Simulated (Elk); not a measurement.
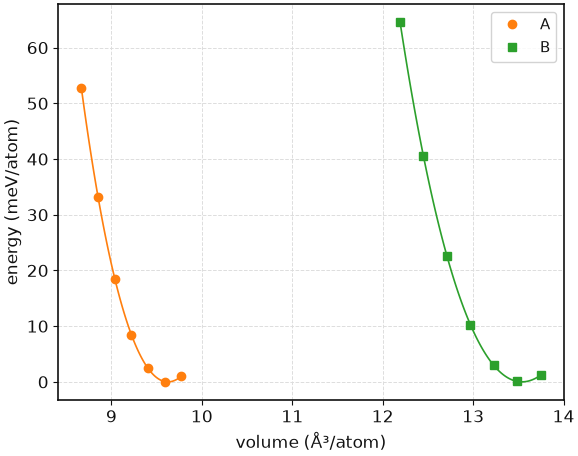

The figure compares two calculations of the energy against volume, each curve from its own zero. The first is for CdO, space group Fm-3m (No. 225).

The cell holds 2 atoms.

Method: all-electron LAPW DFT, no spin polarisation; energies at scaled volumes of the given cell, shape and fractions fixed, counted from the fit's minimum, third-order Birch-Murnaghan fit (Elk 11.2.3 (patched build)). Level: PBE.

- k mesh: 10×10×10
- occupations: Fermi–Dirac
- smearing width: 0.05 eV
- potentials: APW+lo converged
- program settings: rgkmax 10

In the second, Cd is replaced by Mg on all its sites, which gives MgO in the same structure. The second calculation uses k mesh 11×11×11.

Question: Which of A and B is the second calculation, and what did the change do?

Answer: A. The equilibrium volume falls from 13.54 to 9.62 Å³/atom (−29 %) and the bulk modulus rises from 126 to 149 GPa (+18 %).

V0 and the bulk modulus come from third-order Birch–Murnaghan fits.

Time and hardware: of two timed runs behind this (PBE single point; inputs of 2 atoms), the shorter took 2.4 min of wall time and the longer 3 min, on 4 threads of Arm Neoverse V1 or Intel Xeon 6975P-C (Granite Rapids). Launch command: `OMP_NUM_THREADS=4 elk`. The hosts were shared with other jobs, which can slow a run.
